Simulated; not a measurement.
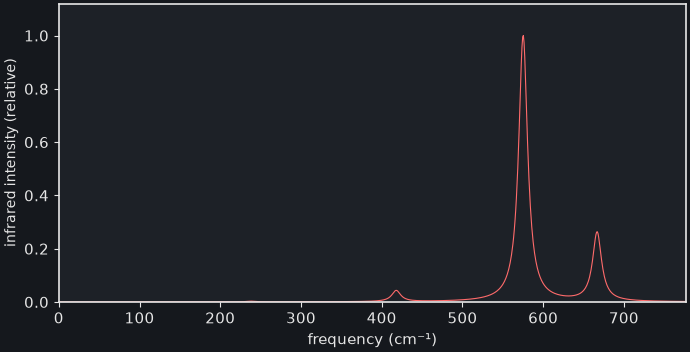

Infrared spectrum of the zone-centre phonons for AlGa₃N₄, space group P-43m (No. 215). Lines are broadened by Lorentzians of 13 cm⁻¹ full width; the spectrum is scaled to its strongest line. These are zero-field (TO) frequencies; inactive modes don't show.

The strongest infrared line is at 575.2 cm⁻¹, followed by 666.8 (26 % of it).

How it was computed, with an electronic-structure code: infrared-active and silent optical phonons at the zone centre of an insulator with atoms at rest in the given cell, intensity summed over the level, zero macroscopic field, imaginary frequencies are negative; PAW. Level: LDA, no spin polarisation.

- wave cutoff: 420 eV
- k mesh: 6×6×6
- occupations: fixed
- pressure: 0 GPa

Structure:
```xyz
8
Lattice="4.4270 0.0000 0.0000 0.0000 4.4270 0.0000 0.0000 0.0000 4.4270" Properties=species:S:1:pos:R:3 pbc="T T T"
Al    0.0000    0.0000    0.0000
Ga    2.2135    2.2135    0.0000
Ga    2.2135    0.0000    2.2135
Ga    0.0000    2.2135    2.2135
N     3.3416    3.3416    1.0854
N     3.3416    1.0854    3.3416
N     1.0854    3.3416    3.3416
N     1.0854    1.0854    1.0854
```

Caveats: response not fully shown to be converged on the k mesh.

A run of the LDA phonon calculation behind this took 4.8 min of wall time on 2 threads of Intel Xeon at 2.5 GHz (Skylake/Cascade Lake), with a peak memory of 1.8 GiB. Command: `dft run input.yaml --threads 2 --pin off --max-ram 7168MiB --backend cpu --events-out ev --progress --plain --runs-dir out`. The host was shared with other jobs. The program was a development build.
